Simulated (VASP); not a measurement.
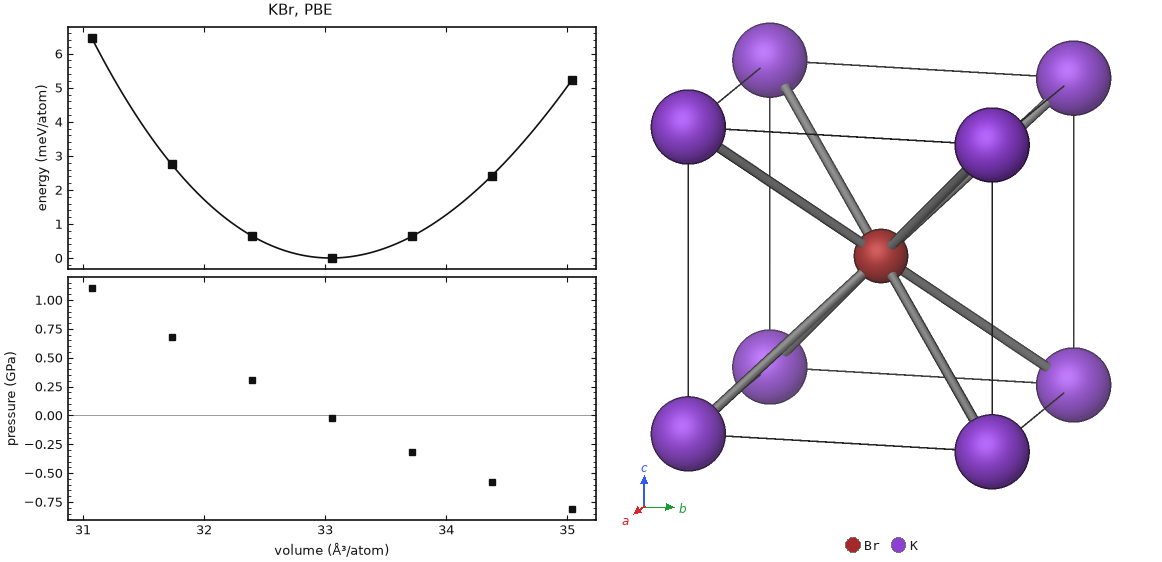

Energy and pressure against volume for KBr, space group Pm-3m (No. 221). The conventional cell is drawn beside the plot.

A third-order Birch–Murnaghan fit gives V0 = 33.05 Å³/atom, B0 = 15.6 GPa and B′ = 4.8. The energy is 6.47 meV/atom at volume 31.07 Å³/atom and 5.23 meV/atom at 35.04 Å³/atom; the lowest computed point is at volume 33.06 Å³/atom (0.00 meV/atom). The pressure falls from 1.10 GPa at volume 31.07 Å³/atom to −0.81 GPa at 35.04 Å³/atom, and changes sign near 33.02 Å³/atom.

How it was computed, with VASP 6.6.1: plane-wave DFT, no spin polarisation; energies at scaled volumes of the given cell, shape and fractions fixed, counted from the fit's minimum, third-order Birch-Murnaghan fit. Level: PBE.

k mesh 7×7×7; occupations Fermi–Dirac; smearing width 0.05 eV; potentials VASP PAW PBE potentials, recommended; wave cutoff 520 eV.

Cell as given: a = 4.043 Å, b = 4.043 Å, c = 4.043 Å, α = 90.00°, β = 90.00°, γ = 90.00°; 2 atoms.

Wall-clock times with 2 atoms in the input: PBE single point, 7.1 s; PBE equation of state (7 runs), 9.8 to 68 s each. They ran on one MPI rank of AMD EPYC 9R45 (Zen 5). Launch command: `mpirun -np 1 vasp_std > vasp.out`. Each time covers all that its run computed. The hosts were shared with other jobs, which can slow a run.
